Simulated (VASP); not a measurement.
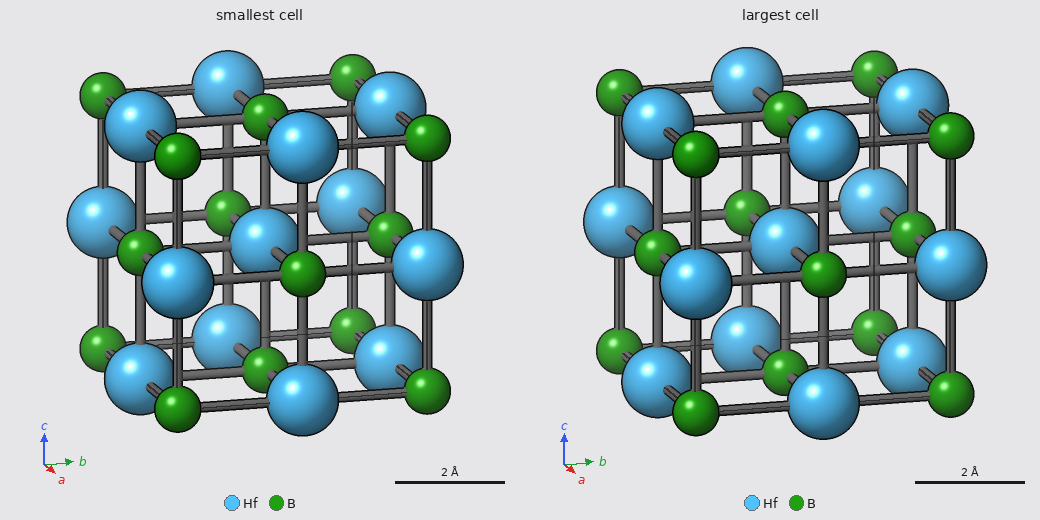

HfB, rock salt (NaCl type), space group Fm-3m (No. 225), relaxed (cell and atoms, zero pressure) with nine functionals; the smallest and the largest of the relaxed conventional cells are drawn to one scale (sticks follow a distance rule). The start was a structure as deposited in the Crystallography Open Database.

Alike in all runs: VASP 6.6.1; VASP's PAW PBE potentials, release 64 (Hf_pv, B); cutoff 600 eV; k mesh 10 × 10 × 10 on the run's cell of 2 atoms; occupations fermi-dirac, width 0.05 eV; no spin polarisation; no spin-orbit coupling. All runs are metallic.

```tsv
level	volume (Å³/atom)	a (Å)
optB88-vdW	14.14	4.836
revPBE	14.33	4.858
BLYP	14.64	4.893
PW91	14.17	4.840
r2SCAN	14.04	4.825
PBE	?	?
RPBE	14.41	4.866
SCAN	13.81	4.798
PBEsol	13.75	4.791
```

Fill in the row of PBE.

Answer. Volume 14.13 Å³/atom; a 4.835 Å. That is between r2SCAN and optB88-vdW in volume.

Order the levels by the relaxed volume, smallest first.

Answer. PBEsol (13.75 Å³/atom), SCAN (13.81 Å³/atom), r2SCAN (14.04 Å³/atom), PBE (14.13 Å³/atom), optB88-vdW (14.14 Å³/atom), PW91 (14.17 Å³/atom), revPBE (14.33 Å³/atom), RPBE (14.41 Å³/atom), BLYP (14.64 Å³/atom). Rows within a few tenths of a per cent can't be told apart.

Notes on single rows: optB88-vdW, PW91 and PBE: the volume moved by +15 % from the deposited cell, more than functionals usually miss; revPBE, BLYP and RPBE: the volume moved by over fifteen percent; revPBE: the volume moved by +16 % from the deposited cell, more than functionals usually miss; BLYP: the volume moved by +19 % from the deposited cell, more than functionals usually miss; r2SCAN: the volume moved by +14 % from the deposited cell, more than functionals usually miss.

Caveat: rows whose functional differs from that of their potentials carry a shift in pressure and volume, which can reorder them; spin-orbit coupling is left out, which matters for Hf, if less for volumes and forces than for levels.

Cost: 9 timed runs behind this (inputs of 2 atoms) took 88 s to 8.9 min of wall time each (median 1.7 min), on one MPI rank of Intel Xeon Platinum 8488C (Sapphire Rapids). Among them: PW91 cell relaxation, 88 s; PBE cell relaxation, 91 s; revPBE cell relaxation, 99 s; BLYP cell relaxation, 2.7 min; optB88-vdW cell relaxation, 5.7 min; SCAN cell relaxation, 8.9 min. Launch command: `mpirun -np 1 vasp_std > vasp.out`. The times give a sense of scale, and aren't a controlled comparison. The hosts were shared, so the times are rough.
